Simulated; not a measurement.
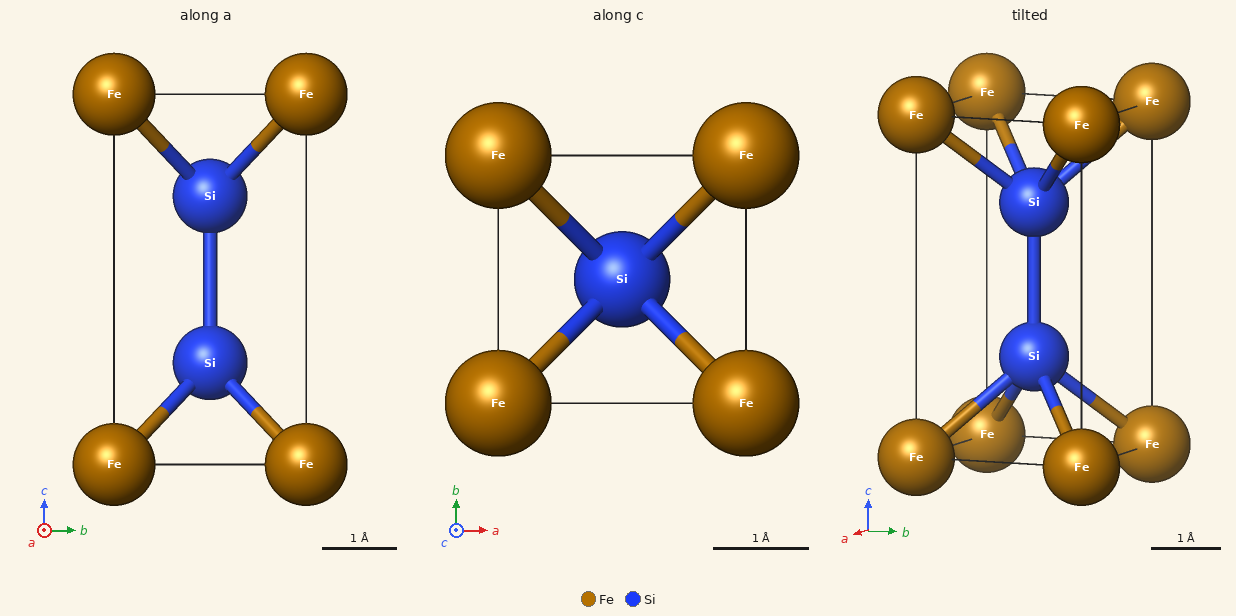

A ball-and-stick rendering, viewed along the a axis, along the c axis and slightly off an axis. The outline marks the conventional unit cell.

- The formula is FeSi2.
- It belongs to space group P4/mmm (No. 123) and has a primitive tetragonal lattice.
- One cell contains 1 Fe, 2 Si, 3 atoms in all.
- Numbers of contacts at bonding distance: Fe 8 and Si 5. Some metal-metal contacts may not be counted.

Its origin is a structure based on an entry of the Crystallography Open Database. It was relaxed at fixed volume with DFT PBE, scalar-relativistic, plane waves, PAW.

At this level of theory the run's own cell isn't at rest (compressed, at 21 GPa), so its distances can differ from those at equilibrium, the more so the softer the solid.

Timing: the PBE fixed-volume relaxation behind this (3 atoms in its input) took 50 s of wall time on one thread of Intel Xeon Platinum 8259CL (Skylake/Cascade Lake), with a peak memory of 0.53 GiB. The host was shared with other jobs. The program was a development build.
